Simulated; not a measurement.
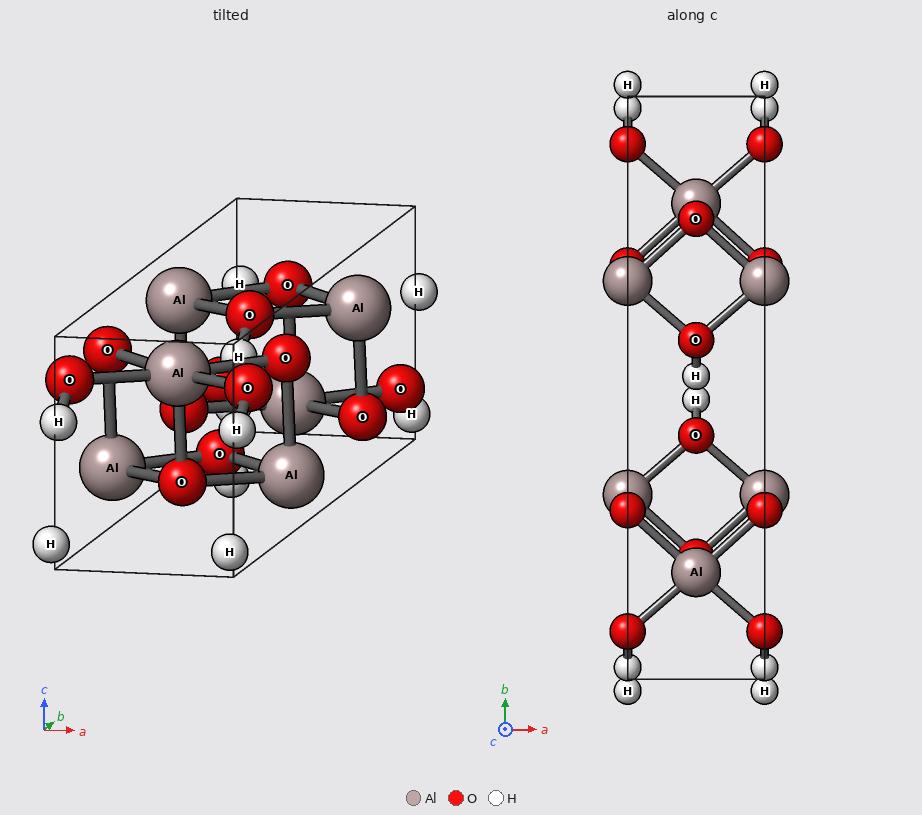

This ball-and-stick model is shown slightly off an axis and along the c axis. The box is the conventional unit cell; atoms on or close to its faces, edges and corners are drawn wherever they repeat. Cell: a = 2.92 Å, b = 12.44 Å, c = 3.77 Å, α = 90.00°, β = 90.00°, γ = 90.00°.

Note that this is a structure as deposited in the Crystallography Open Database, scaled to 105.0 % of the listed volume, and that it hasn't been relaxed. An electronic-structure calculation with the program was run on it.

Q: What can be read from this drawing?

A: The material is AlHO$_{2}$. It is base-centred orthorhombic, space group Cmc2_1 (No. 36). One cell contains 4 Al, 4 H, 8 O, 16 atoms in all. Each Al atom is coordinated by six O in a distorted octahedral arrangement at about 1.8 to 2.0 Å. Around each H lies one O at about 0.9 Å. O takes two kinds of site: 4a with four Al at about 1.8 to 2.0 Å; 4a with two Al and one H (about 1.9 Å to Al, 0.9 Å to H). The contacts within bonding distance build AlHO2 layers parallel to (010).

Method: DFT, PAW plane waves, PBE; a 420 eV plane-wave basis, k-points about 0.28 Å⁻¹ apart, Fermi-Dirac smearing of 0.1 eV, no spin polarisation.

Q: What does the calculation say: metal or gapped?

A: An insulator at this level, with a gap of 5.14 eV on the k-mesh.

Q: What charge does Bader's analysis assign to each element?

A: Al +2.55 e; H +0.62 e; O -1.69 to -1.47 e.

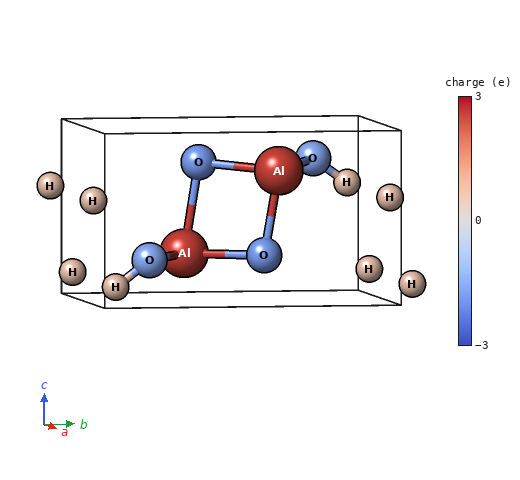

The atoms coloured by those charges. The run's cell of 8 atoms is drawn, so axes and origin can differ from the first picture.

Q: Does this geometry sit at a stationary point of the energy?

A: No. The largest force is 2.54 eV/Å, on O. The pressure is -0.2 GPa. The stress isn't hydrostatic: its largest component is 4.2 GPa in size.

Timing: the run behind this (8 atoms in its input) needed 1.8 min of wall time on one thread (processor not recorded). The program was a development build.
